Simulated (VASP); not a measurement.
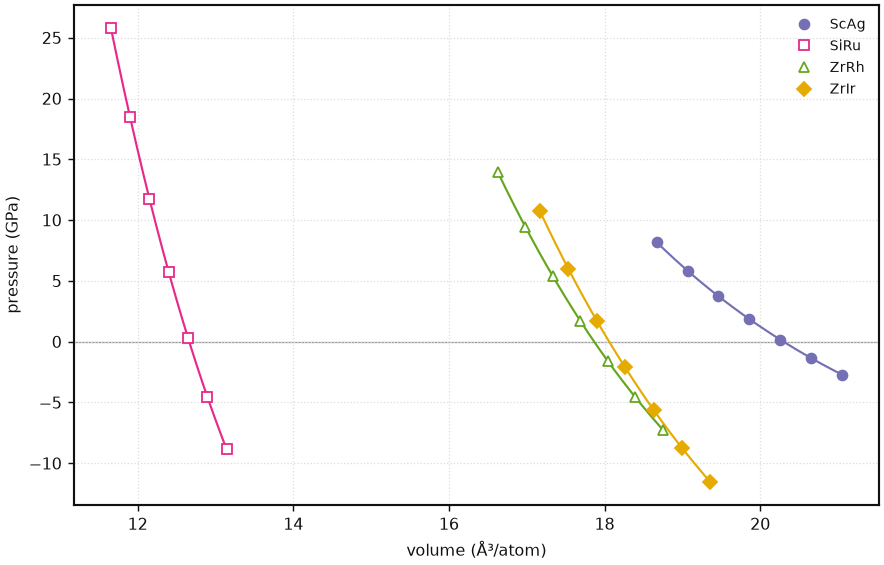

Figure. Pressure against volume, with one curve for each compound, for ScAg, SiRu, ZrIr and ZrRh (all in space group Pm-3m (No. 221)).

Settings that differ: ScAg: k mesh 8×8×8; SiRu: k mesh 9×9×9; ZrRh: k mesh 8×8×8; ZrIr: k mesh 8×8×8.

The fitted equilibrium volumes, smallest first, are SiRu 12.667, ZrRh 17.878, ZrIr 18.066, ScAg 20.317 Å³/atom. The fitted bulk moduli, smallest first, are ScAg 80.6, ZrRh 166.4, ZrIr 191.6, SiRu 259.1 GPa. For ScAg, the pressure falls from 8.19 GPa at volume 18.67 Å³/atom to −2.71 GPa at 21.05 Å³/atom, and changes sign near 20.30 Å³/atom. For SiRu, the pressure falls from 25.84 GPa at volume 11.66 Å³/atom to −8.84 GPa at 13.14 Å³/atom, and changes sign near 12.66 Å³/atom. For ZrRh, the pressure falls from 13.97 GPa at volume 16.63 Å³/atom to −7.24 GPa at 18.75 Å³/atom, and changes sign near 17.87 Å³/atom.

Computed with VASP 6.6.1: plane-wave DFT, no spin polarisation; energies at scaled volumes of the given cell, shape and fractions fixed, counted from the fit's minimum, third-order Birch-Murnaghan fit. Level: PBE.

```json
{"setting": "occupations", "value": "Fermi–Dirac"}
{"setting": "smearing width", "value": "0.05 eV"}
{"setting": "potentials", "value": "VASP PAW PBE potentials, recommended"}
{"setting": "wave cutoff", "value": "520 eV"}
```

Wall time of the runs with 2 atoms in the input: PBE equation of state (27 runs), 7.9 s to 2.4 min each; PBE single point (4 runs), 6.8 to 22 s each. They ran on one MPI rank of various AMD EPYC and Intel Xeon processors. Launch command: `mpirun -np 1 vasp_std > vasp.out`. Each time covers all that its run computed. The hosts were shared, so the times are rough.
